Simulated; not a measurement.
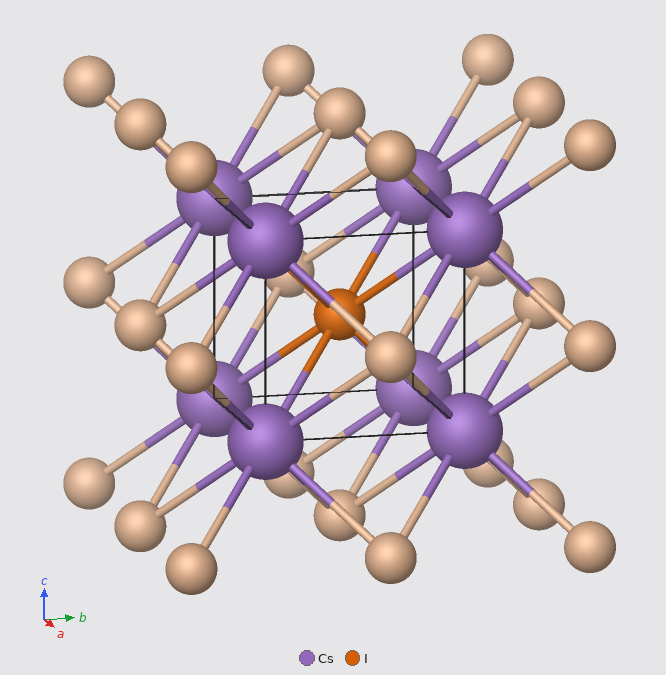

View slightly off an axis, drawn as a ball-and-stick model. The parallelepiped is the conventional unit cell. The bonded neighbours beyond the faces are included, in fainter colours. Cell: a = 4.61 Å, b = 4.61 Å, c = 4.61 Å, α = 90.00°, β = 90.00°, γ = 90.00°.

Its origin is a structure as deposited in the Crystallography Open Database. Earlier steps of the study, as a rule a relaxation of our own, may have changed the cell and positions, so they can lie some per cent off the listed ones. It was run through an electronic-structure code as a DFT input.

> Notes on the structure:

Chemical formula CsI. It belongs to space group Pm-3m (No. 221) and has a primitive cubic lattice. Type of structure: caesium chloride (CsCl, B2) type. Counting shared atoms by their share gives 1 Cs, 1 I, or 2 atoms. Each Cs has eight I in a cubic arrangement at about 4.0 Å. Each I atom has eight Cs in a cubic arrangement at about 4.0 Å around it. The bonds build a three-dimensional framework.

Calculation details: DFT r2SCAN, scalar-relativistic, plane waves, PAW; a kinetic-energy cutoff of 500 eV, a 6×6×6 grid in reciprocal space, Gaussian smearing of 0.02 eV, no spin polarisation.

> What is the electronic character?

An insulator at this level, with a gap of 4.52 eV, indirect.

> How charged are the atoms, by the Bader scheme?

Cs +0.82 e; I -0.82 e.

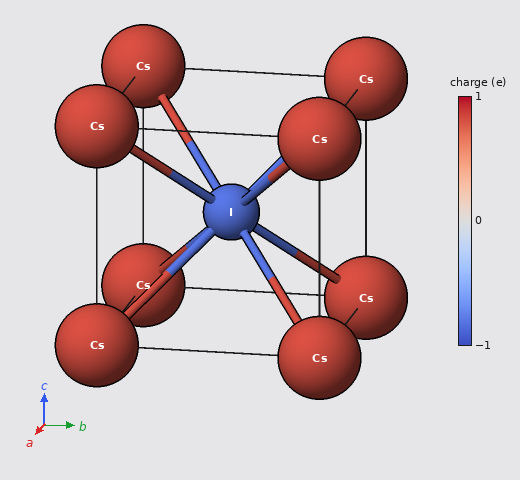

The atoms coloured by those charges. The run's cell of 2 atoms is drawn.

> Does the calculation find this structure at rest?

Yes. All forces vanish to within 0.01 eV/Å. The pressure is 0.0 GPa, close to zero.

Run time: a run of the r2SCAN single point behind this (2 atoms in its input) took 46 s of wall time on one thread of Intel Xeon at 2.5 GHz (Skylake/Cascade Lake), with a peak memory of 0.59 GiB. Launch command: `dft run input.yaml --threads 1 --pin off --max-ram 2560MiB --backend cpu --events-out ev --progress --plain --runs-dir out`. The host was shared, and the program was a development build.
